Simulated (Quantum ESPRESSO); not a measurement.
Projected density-of-states run of Ru (part 1 of 3)

Ru (4 atoms in the cell), computed with Kohn-Sham DFT of a periodic cell, RPBE, PseudoDojo 0.4 SR PBEsol stringent, no spin polarisation (Quantum ESPRESSO 7.5).

The structure derives from an entry of the Crystallography Open Database.

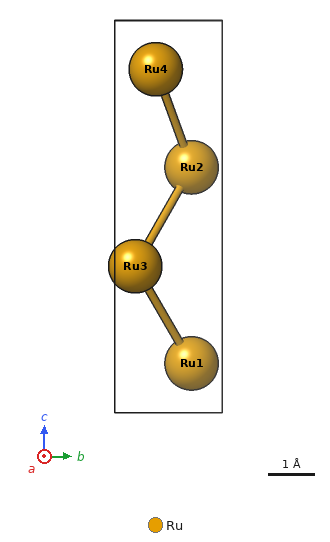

Fig. 1: The structure (ball-and-stick view of the cell of the calculation, along the a axis; atoms are numbered from 1 in the order of the input). An atom can appear more than once, as a periodic image. Near neighbours in the periodic cell (some may lie outside the picture): Ru has 12 Ru at 2.40 to 2.84 Å.

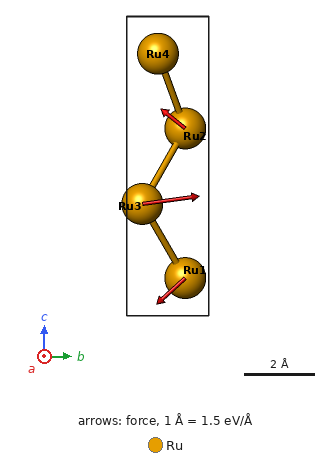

Fig. 2: Forces on the atoms as red arrows (ball-and-stick view of the cell of the calculation, along the a axis; atoms are numbered from 1 in the order of the input); the smallest are left out. The largest act on Ru3 (2.50 eV/Å); Ru1 (1.70 eV/Å); Ru2 (1.38 eV/Å). The geometry is not a stationary point of this energy.

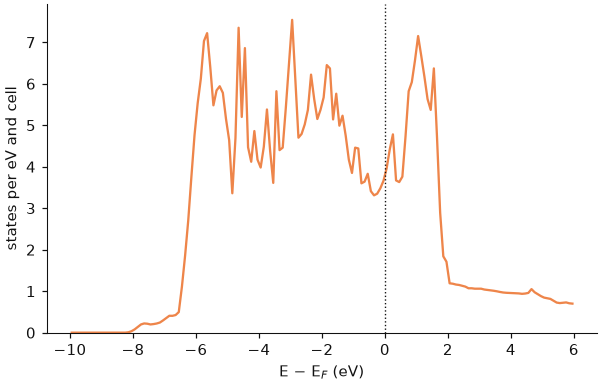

Fig. 3: Density of states from the levels on the mesh of the run, whose fine structure reflects that mesh, with energies from the Fermi level of the run. At the top of the window the curve may fall because the computed bands end.

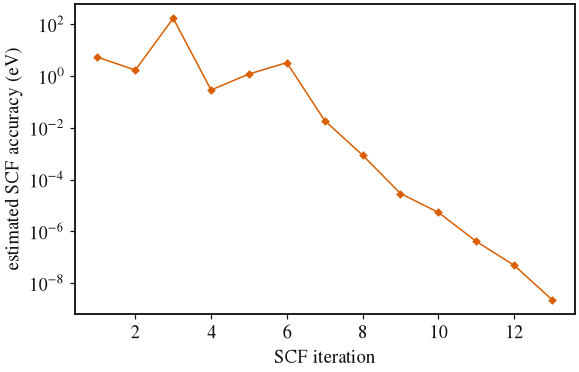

Fig. 4: Convergence of the self-consistent field: estimated SCF accuracy against the iteration. The field takes 13 iterations in all.

These pictures come from the run below.

Input
```
&CONTROL
  calculation = 'scf'
  prefix = 'pwscf'
  outdir = './tmp'
  pseudo_dir = './pseudo'
  tprnfor = .true.
  tstress = .true.
  disk_io = 'low'
/
&SYSTEM
  ibrav = 0
  nat = 4
  ntyp = 1
  ecutwfc = 84
  nbnd = 43
  input_dft = 'rpbe'
  occupations = 'smearing'
  smearing = 'mp'
  degauss = 0.01469973
/
&ELECTRONS
  conv_thr = 8d-10
  electron_maxstep = 120
  mixing_beta = 0.5
/
ATOMIC_SPECIES
Ru   101.0700 Ru.upf
CELL_PARAMETERS bohr
   5.1132196819    0.0000000000    0.0000000000
  -2.5566098504    4.4281781447    0.0000000000
   0.0000000000    0.0000000000   16.1832365861
ATOMIC_POSITIONS bohr
Ru     0.0082672514    3.1643526329    2.0321095982
Ru     0.0082672514    3.1643526329   10.1237278913
Ru     2.5318080648    0.8393578019    6.0410988067
Ru     2.5648770955    1.6882932218   14.1695370378
K_POINTS automatic
6 6 2 0 0 0
```

File pp_density.in
```
&INPUTPP
  prefix = 'pwscf'
  outdir = './tmp'
  filplot = 'density.dat'
  plot_num = 0
/
&PLOT
  nfile = 1
  filepp(1) = 'density.dat'
  iflag = 3
  output_format = 6
  fileout = 'density.cube'
/
```

File pp_potential.in
```
&INPUTPP
  prefix = 'pwscf'
  outdir = './tmp'
  filplot = 'potential.dat'
  plot_num = 11
/
&PLOT
  nfile = 1
  filepp(1) = 'potential.dat'
  iflag = 3
  output_format = 6
  fileout = 'potential.cube'
/
```

File pp_elf.in
```
&INPUTPP
  prefix = 'pwscf'
  outdir = './tmp'
  filplot = 'elf.dat'
  plot_num = 8
/
&PLOT
  nfile = 1
  filepp(1) = 'elf.dat'
  iflag = 3
  output_format = 6
  fileout = 'elf.cube'
/
```

File nscf.in
```
&CONTROL
  calculation = 'nscf'
  prefix = 'pwscf'
  outdir = './tmp'
  pseudo_dir = './pseudo'
  disk_io = 'low'
/
&SYSTEM
  ibrav = 0
  nat = 4
  ntyp = 1
  ecutwfc = 84
  nbnd = 43
  input_dft = 'rpbe'
  occupations = 'tetrahedra_opt'
/
&ELECTRONS
  conv_thr = 1d-08
  electron_maxstep = 120
  mixing_beta = 0.5
/
ATOMIC_SPECIES
Ru   101.0700 Ru.upf
CELL_PARAMETERS bohr
   5.1132196819    0.0000000000    0.0000000000
  -2.5566098504    4.4281781447    0.0000000000
   0.0000000000    0.0000000000   16.1832365861
ATOMIC_POSITIONS bohr
Ru     0.0082672514    3.1643526329    2.0321095982
Ru     0.0082672514    3.1643526329   10.1237278913
Ru     2.5318080648    0.8393578019    6.0410988067
Ru     2.5648770955    1.6882932218   14.1695370378
K_POINTS automatic
9 9 3 0 0 0
```

File projwfc.in
```
&PROJWFC
  prefix = 'pwscf'
  outdir = './tmp'
  filpdos = 'p'
  Emin = 9
  Emax = 34
  DeltaE = 0.05
/
```

Launched with:
```bash
OMP_NUM_THREADS=1 pw.x -in pw.in > pw.out
OMP_NUM_THREADS=1 pp.x -in pp_density.in > pp_density.out
OMP_NUM_THREADS=1 pp.x -in pp_potential.in > pp_potential.out
OMP_NUM_THREADS=1 pp.x -in pp_elf.in > pp_elf.out
OMP_NUM_THREADS=1 pw.x -in nscf.in > nscf.out
OMP_NUM_THREADS=1 projwfc.x -in projwfc.in > projwfc.out
```

Output
```
This program is part of the open-source Quantum ESPRESSO suite
     for quantum simulation of materials; please cite
         "P. Giannozzi et al., J. Phys.:Condens. Matter 21 395502 (2009);
         "P. Giannozzi et al., J. Phys.:Condens. Matter 29 465901 (2017);
         "P. Giannozzi et al., J. Chem. Phys. 152 154105 (2020);
          URL
     in publications or presentations arising from this work. More details at

     IMPORTANT: XC functional enforced from input :
     Exchange-correlation= RPBE
                           (   1   4  44   4   0   0   0)
     Any further DFT definition will be discarded
     Please, verify this is what you really want

     G-vector sticks info
     --------------------
     sticks:   dense  smooth     PW     G-vecs:    dense   smooth      PW
     Sum         595     595    187                38093    38093    6213

     Using Slab Decomposition

     bravais-lattice index     =            0
     lattice parameter (alat)  =       5.1132  a.u.
     unit-cell volume          =     366.4249 (a.u.)^3
     number of atoms/cell      =            4
     number of atomic types    =            1
     number of electrons       =        64.00
     number of Kohn-Sham states=           43
     kinetic-energy cutoff     =      84.0000  Ry
     charge density cutoff     =     336.0000  Ry
     scf convergence threshold =      8.0E-10
     mixing beta               =       0.5000
     number of iterations used =            8  plain     mixing
     Exchange-correlation= RPBE
                           (   1   4  44   4   0   0   0)

     celldm(1)=   5.113220  celldm(2)=   0.000000  celldm(3)=   0.000000
     celldm(4)=   0.000000  celldm(5)=   0.000000  celldm(6)=   0.000000

     crystal axes: (cart. coord. in units of alat)
               a(1) = (   1.000000   0.000000   0.000000 )
               a(2) = (  -0.500000   0.866025   0.000000 )
               a(3) = (   0.000000   0.000000   3.164980 )

     reciprocal axes: (cart. coord. in units 2 pi/alat)
               b(1) = (  1.000000  0.577350 -0.000000 )
               b(2) = (  0.000000  1.154701  0.000000 )
               b(3) = (  0.000000 -0.000000  0.315958 )

     PseudoPot. # 1 for Ru read from file:
     Ru.upf
     Pseudo is Norm-conserving + core correction, Zval = 16.0
     Generated using ONCVPSP code by D. R. Hamann
     Using radial grid of 1584 points,  6 beta functions with:
                l(1) =   0
                l(2) =   0
                l(3) =   1
                l(4) =   1
                l(5) =   2
                l(6) =   2

     atomic species   valence    mass     pseudopotential
     Ru               16.00   101.07000     Ru( 1.00)

     No symmetry found

   Cartesian axes

     site n.     atom                  positions (alat units)
         1        Ru     tau(   1) = (   0.0016168   0.6188572   0.3974227  )
         2        Ru     tau(   2) = (   0.0016168   0.6188572   1.9799126  )
         3        Ru     tau(   3) = (   0.4951495   0.1641545   1.1814667  )
         4        Ru     tau(   4) = (   0.5016168   0.3301820   2.7711575  )

     number of k points=    40  Methfessel-Paxton smearing, width (Ry)=  0.0147
                       cart. coord. in units 2pi/alat
        k(    1) = (   0.0000000   0.0000000   0.0000000), wk =   0.0277778
        k(    2) = (   0.0000000   0.0000000  -0.1579789), wk =   0.0277778
        k(    3) = (   0.0000000   0.1924501   0.0000000), wk =   0.0555556
        k(    4) = (   0.0000000   0.1924501  -0.1579789), wk =   0.0555556
        k(    5) = (   0.0000000   0.3849002   0.0000000), wk =   0.0555556
        k(    6) = (   0.0000000   0.3849002  -0.1579789), wk =   0.0555556
        k(    7) = (   0.0000000  -0.5773503   0.0000000), wk =   0.0277778
        k(    8) = (   0.0000000  -0.5773503  -0.1579789), wk =   0.0277778
        k(    9) = (   0.1666667   0.2886751   0.0000000), wk =   0.0555556
        k(   10) = (   0.1666667   0.2886751  -0.1579789), wk =   0.0555556
        k(   11) = (   0.1666667   0.4811252   0.0000000), wk =   0.0555556
        k(   12) = (   0.1666667   0.4811252  -0.1579789), wk =   0.0555556
        k(   13) = (   0.3333333   0.5773503   0.0000000), wk =   0.0555556
        k(   14) = (   0.3333333   0.5773503  -0.1579789), wk =   0.0555556
        k(   15) = (  -0.1666667   0.0962250   0.0000000), wk =   0.0555556
        k(   16) = (   0.1666667   0.0962250   0.0000000), wk =   0.0555556
        k(   17) = (  -0.1666667   0.0962250  -0.1579789), wk =   0.0555556
        k(   18) = (   0.1666667   0.0962250  -0.1579789), wk =   0.0555556
        k(   19) = (  -0.3333333   0.1924501   0.0000000), wk =   0.0555556
        k(   20) = (   0.3333333   0.1924501   0.0000000), wk =   0.0555556
        k(   21) = (  -0.3333333   0.1924501  -0.1579789), wk =   0.0555556
        k(   22) = (   0.3333333   0.1924501  -0.1579789), wk =   0.0555556
        k(   23) = (   0.5000000  -0.2886751   0.0000000), wk =   0.0277778
        k(   24) = (  -0.5000000  -0.2886751   0.0000000), wk =   0.0277778
        k(   25) = (   0.5000000  -0.2886751  -0.1579789), wk =   0.0277778
        k(   26) = (  -0.5000000  -0.2886751  -0.1579789), wk =   0.0277778
        k(   27) = (  -0.1666667   0.2886751   0.0000000), wk =   0.0555556
        k(   28) = (   0.3333333   0.0000000   0.0000000), wk =   0.0555556
        k(   29) = (  -0.1666667   0.2886751   0.1579789), wk =   0.0555556
        k(   30) = (   0.3333333   0.0000000  -0.1579789), wk =   0.0555556
        k(   31) = (  -0.1666667   0.4811252   0.0000000), wk =   0.0555556
        k(   32) = (  -0.3333333   0.3849002   0.0000000), wk =   0.0555556
        k(   33) = (   0.5000000   0.0962250   0.0000000), wk =   0.0555556
        k(   34) = (  -0.3333333  -0.3849002   0.0000000), wk =   0.0555556
        k(   35) = (   0.5000000  -0.0962250   0.0000000), wk =   0.0555556
        k(   36) = (  -0.1666667   0.4811252   0.1579789), wk =   0.0555556
        k(   37) = (  -0.3333333   0.3849002  -0.1579789), wk =   0.0555556
        k(   38) = (   0.5000000   0.0962250  -0.1579789), wk =   0.0555556
        k(   39) = (  -0.3333333  -0.3849002   0.1579789), wk =   0.0555556
        k(   40) = (   0.5000000  -0.0962250   0.1579789), wk =   0.0555556

     Dense  grid:    38093 G-vectors     FFT dimensions: (  30,  30,  96)

     Initial potential from superposition of free atoms

     starting charge      63.9972, renormalised to      64.0000
     Starting wfcs are   40 randomized atomic wfcs +    3 random wfcs

     Self-consistent Calculation

     iteration #  1     ecut=    84.00 Ry     beta= 0.50
     Davidson diagonalization with overlap
     ethr =  1.00E-02,  avg # of iterations =  3.4

     Threshold (ethr) on eigenvalues was too large:
     Diagonalizing with lowered threshold

     Davidson diagonalization with overlap
     ethr =  5.94E-04,  avg # of iterations =  1.0

     total energy              =    -809.22005384 Ry
     estimated scf accuracy    <       0.39604449 Ry

     iteration #  2     ecut=    84.00 Ry     beta= 0.50
     Davidson diagonalization with overlap
     ethr =  6.19E-04,  avg # of iterations =  2.0

     total energy              =    -809.23378873 Ry
     estimated scf accuracy    <       0.12759550 Ry

     iteration #  3     ecut=    84.00 Ry     beta= 0.50
     Davidson diagonalization with overlap
     ethr =  1.99E-04,  avg # of iterations =  6.7

     total energy              =    -808.93723146 Ry
     estimated scf accuracy    <      12.22957575 Ry

     iteration #  4     ecut=    84.00 Ry     beta= 0.50
     Davidson diagonalization with overlap
     ethr =  1.99E-04,  avg # of iterations =  5.5

     total energy              =    -809.29624111 Ry
     estimated scf accuracy    <       0.02120021 Ry

     iteration #  5     ecut=    84.00 Ry     beta= 0.50
     Davidson diagonalization with overlap
     ethr =  3.31E-05,  avg # of iterations =  3.7

     total energy              =    -809.29471672 Ry
     estimated scf accuracy    <       0.08614741 Ry

     iteration #  6     ecut=    84.00 Ry     beta= 0.50
     Davidson diagonalization with overlap
     ethr =  3.31E-05,  avg # of iterations =  4.5

     total energy              =    -809.29145519 Ry
     estimated scf accuracy    <       0.24380326 Ry

     iteration #  7     ecut=    84.00 Ry     beta= 0.50
     Davidson diagonalization with overlap
     ethr =  3.31E-05,  avg # of iterations =  1.5

     total energy              =    -809.29993813 Ry
     estimated scf accuracy    <       0.00138896 Ry

     iteration #  8     ecut=    84.00 Ry     beta= 0.50
     Davidson diagonalization with overlap
     ethr =  2.17E-06,  avg # of iterations =  6.3

     total energy              =    -809.29997781 Ry
     estimated scf accuracy    <       0.00006466 Ry

     iteration #  9     ecut=    84.00 Ry     beta= 0.50
     Davidson diagonalization with overlap
     ethr =  1.01E-07,  avg # of iterations =  1.5

     total energy              =    -809.29998124 Ry
     estimated scf accuracy    <       0.00000216 Ry

     iteration # 10     ecut=    84.00 Ry     beta= 0.50
     Davidson diagonalization with overlap
     ethr =  3.38E-09,  avg # of iterations =  2.0

     total energy              =    -809.29998163 Ry
     estimated scf accuracy    <       0.00000040 Ry

     iteration # 11     ecut=    84.00 Ry     beta= 0.50
     Davidson diagonalization with overlap
     ethr =  6.31E-10,  avg # of iterations =  1.6

     total energy              =    -809.29998169 Ry
     estimated scf accuracy    <       0.00000003 Ry

     iteration # 12     ecut=    84.00 Ry     beta= 0.50
     Davidson diagonalization with overlap
     ethr =  4.36E-11,  avg # of iterations =  2.0

     total energy              =    -809.29998169 Ry
     estimated scf accuracy    <          3.6E-09 Ry

     iteration # 13     ecut=    84.00 Ry     beta= 0.50
     Davidson diagonalization with overlap
     ethr =  5.61E-12,  avg # of iterations =  1.6

     End of self-consistent calculation

          k = 0.0000 0.0000 0.0000 (  4757 PWs)   bands (ev):

   -49.4326 -49.3128 -49.2992 -49.1903 -20.0427 -19.4399 -19.3670 -18.9982
   -18.9099 -18.9063 -18.8977 -18.8558 -18.8549 -18.8143 -18.7804 -18.7019
    15.8006  17.6358  17.6698  17.6823  20.4210  20.7882  20.9032  20.9111
    20.9593  21.2136  21.3214  21.3431  21.5099  21.6672  22.1109  22.2520
    22.9582  23.8786  24.0152  24.1919  24.4311  24.9250  25.0619  25.3130
    34.2028  38.3520  38.4567

          k = 0.0000 0.0000-0.1580 (  4824 PWs)   bands (ev):

   -49.4167 -49.3689 -49.2280 -49.2212 -19.9411 -19.7561 -19.0771 -18.9837
   -18.9074 -18.8958 -18.8876 -18.8701 -18.8418 -18.8170 -18.8099 -18.7815
    16.4371  16.4833  17.7225  17.8530  20.2649  20.7838  21.0120  21.0336
    21.0567  21.1004  21.2364  21.3568  21.6591  21.8766  22.7483  22.9605
    23.2231  23.3198  23.5186  23.9429  24.1620  24.8013  24.9353  25.1657
    36.5213  36.7190  38.3891

          k = 0.0000 0.1925 0.0000 (  4787 PWs)   bands (ev):

   -49.3948 -49.2862 -49.2727 -49.1763 -19.9658 -19.5118 -19.4216 -19.1906
   -19.0176 -18.9976 -18.9812 -18.9680 -18.9007 -18.8933 -18.8036 -18.7433
    16.7633  18.2586  18.4410  18.5634  19.7290  19.8597  20.1530  20.8642
    21.0839  21.4371  21.4483  21.5155  21.5515  22.1166  22.2560  22.3559
    22.4262  22.4320  24.1264  24.3431  24.9507  25.0331  25.1505  29.1547
    33.9959  39.1898  39.3043

          k = 0.0000 0.1925-0.1580 (  4778 PWs)   bands (ev):
```

Run time: the Quantum ESPRESSO run behind this (4 atoms in its input) took 5.1 min of wall time on one thread of AMD EPYC 7R43 (Zen 3). The host was shared with other jobs.
